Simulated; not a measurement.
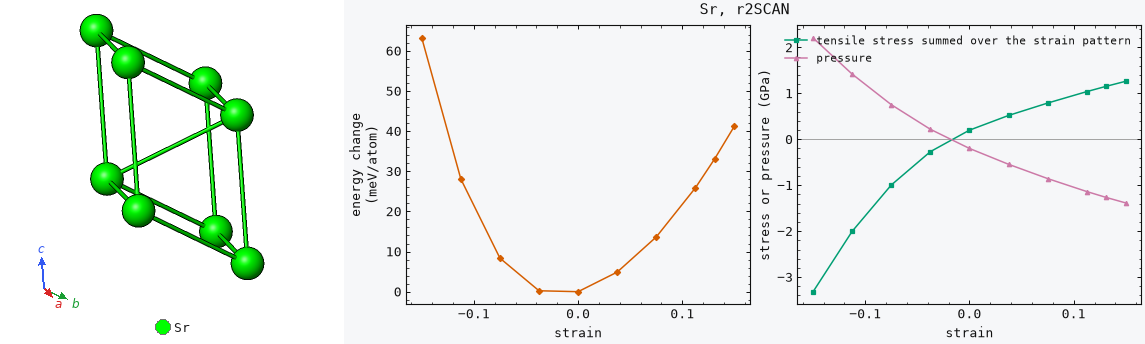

Plotted: energy change, tensile stress summed over the strain pattern and pressure against strain for Sr, space group Im-3m (No. 229). The cell is drawn beside the plot.

Cell as given: a = 4.200 Å, b = 4.200 Å, c = 4.200 Å, α = 109.47°, β = 109.47°, γ = 109.47°; 1 atom.

Computed with an electronic-structure code: homogeneous strain of a crystal along one Voigt pattern with engineering shear, fractional coordinates fixed, by plane-wave density functional theory with PAW datasets, free energies less that of the undisturbed cell, pressure positive in compression; scalar-relativistic. Level: r2SCAN, no spin polarisation.

- wave cutoff: 500 eV
- k mesh: 14×14×14
- occupations: Gaussian
- smearing width: 0.15 eV
- k shift: (0, 0, 0) (mesh steps)
- start: as given
- strain pattern: (0, 1, 0, 0, 0, 0) (xx yy zz yz xz xy with engineering shear)

The numbers behind the figure:

```csv
strain,energy change (meV/atom),tensile stress summed over the strain pattern (GPa),pressure (GPa)
-0.1500,63.21,-3.318,2.207
-0.1125,28.06,-2.003,1.419
-0.0750,8.35,-0.995,0.754
-0.0375,0.23,-0.269,0.218
0.0000,0.00,0.199,-0.199
0.0375,4.88,0.519,-0.544
0.0750,13.64,0.789,-0.855
0.1125,25.85,1.038,-1.137
0.1312,33.16,1.154,-1.266
0.1500,41.26,1.264,-1.386
```

Caveats: reference crystal is not relaxed.

Run times: 10 of the runs behind this (r2SCAN single point) took 9.1 to 24 s of wall time each (median 20 s), on one thread of Arm Neoverse V1. Launch command: `dft run input.yaml --threads 1 --pin off --max-ram 2560MiB --backend cpu --events-out ev --progress --plain --runs-dir out`. The hosts were shared, so the times are rough. The program was a development build.
